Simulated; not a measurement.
System: Hf2Au.

Input

```
crystal:
  lattice:
    - [-1.6773536222, 1.6773536222, 6.0565502326]
    - [1.6773536222, -1.6773536222, 6.0565502326]
    - [1.6773536222, 1.6773536222, -6.0565502326]
  atoms:
    - { symbol: Hf, position: [0.337403714, 0.337403714, 0.0] }
    - { symbol: Hf, position: [0.662596286, 0.662596286, 0.0] }
    - { symbol: Au, position: [0.0, 0.0, 0.0] }
basis:
  ecutwfc: 420
kpoints:
  mp_grid: { grid: [18, 18, 18] }
hamiltonian:
  xc: pbe
scf:
  occupations: { method: gaussian, width: 0.1 }
output:
  forces: true
  stress: true
  eigenvalues: true
  write_density: true
  write_potential: true
  elf: true
  volumetric_format: npy
relax:
  adjacent_minimum: "off"
  f_tol: 0.01
  max_steps: 30
  cell: { stress_tol: 0.1, fix: [volume] }
```

Launched as:

```sh
dft run input.yaml --threads 1 --pin off --max-ram 2560MiB --backend cpu --events-out ev --progress --plain --runs-dir out
```

Below, planes, directions and counts refer to the conventional cell (a = 3.35 Å, b = 3.35 Å, c = 12.13 Å, α = 90.00°, β = 90.00°, γ = 90.00°).

The fields are those of the relaxed geometry.

Space group I4/mmm; changed on purpose from its base cell (volume × 1.10, shape and atoms relaxed); computed pressure about −10 GPa in this cell; computed without spin polarisation.

All numbers below come from DFT PBE, scalar-relativistic, plane waves, PAW.

**What will maps of the valence pseudo-density and electron localisation function show?**

Hf–Au (3.09 Å): ρ is about 0.21 e/Å³ halfway; the ELF is about 0.30 at the midpoint; no shared electron pair shows on this line.
Hf–Hf (3.18 Å): ρ at the midpoint is about 0.19 e/Å³; the ELF is about 0.30 at the midpoint: no localised pair shows between them.

**Does the calculation make it a metal, or give it a gap?**

It has no gap at the Fermi level in this calculation.

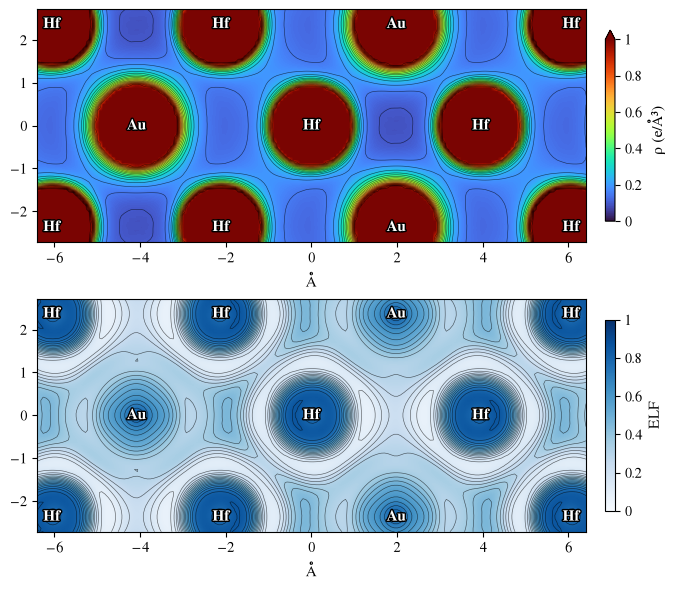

Computed valence pseudo-density and electron localisation function on the (11̄0) plane of the conventional cell, in this order. 

In a PAW calculation such maps are meaningful between the atoms, not at the nuclei.

Cost: the PBE fixed-volume relaxation behind this (3 atoms in its input) took 4.4 min on one thread (processor not recorded). The program was a development build.
